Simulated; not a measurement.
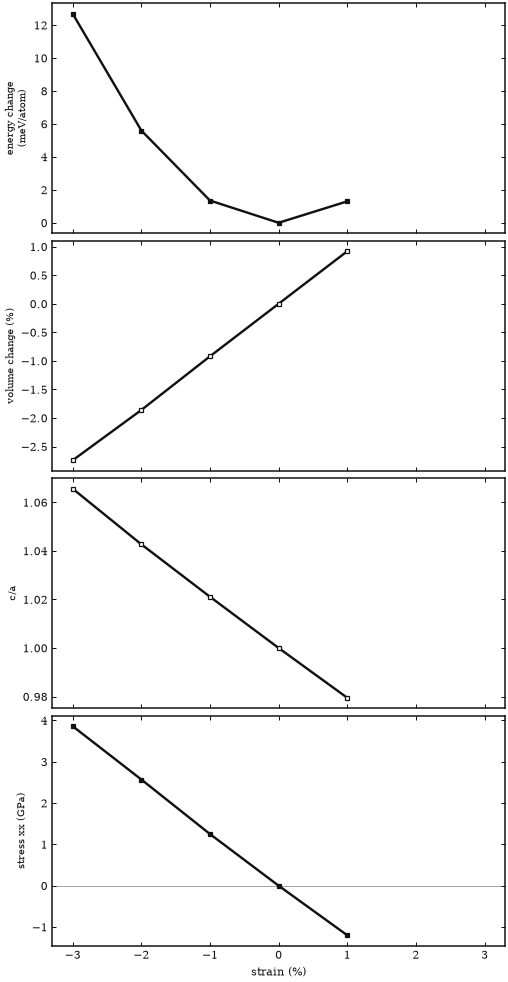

The figure shows the energy change, volume change, c/a and stress xx against strain for ScCu, space group Pm-3m (No. 221).

Cell as given: a = 3.259 Å, b = 3.259 Å, c = 3.259 Å, α = 90.00°, β = 90.00°, γ = 90.00°; 2 atoms.

Computed with an electronic-structure code: energy, stress and cell of a relaxed crystal along a series of strains, atoms and what the cell freedom names relaxed within the symmetry; stress is positive in compression; plane waves with PAW datasets, Γ-centred k mesh; energies extrapolated to zero smearing. Level: PBE, no spin polarisation.

| setting | value |
| --- | --- |
| wave cutoff | 420 eV |
| k mesh | 14×14×14 |
| occupations | Gaussian |
| smearing width | 0.1 eV |
| strain kind | biaxial in the ab plane |
| cell freedom | length and tilt of c free |

The stress yy equals the stress xx.

The points at strain 2 % and 3 % are left out of the plot. What values does the calculation give there?

```tsv
strain (%)	energy change (meV/atom)	volume change (%)	c/a	stress xx (GPa)
2	5.25	1.97	0.9608	-2.48
3	12.11	3.15	0.9440	-3.82
```

Wall-clock times with 2 atoms in the input: PBE single point, 3.5 s; PBE cell relaxation (6 runs), 38 to 39 s each. They ran on one thread (processor not recorded). Each time covers all that its run computed. The program was a development build.
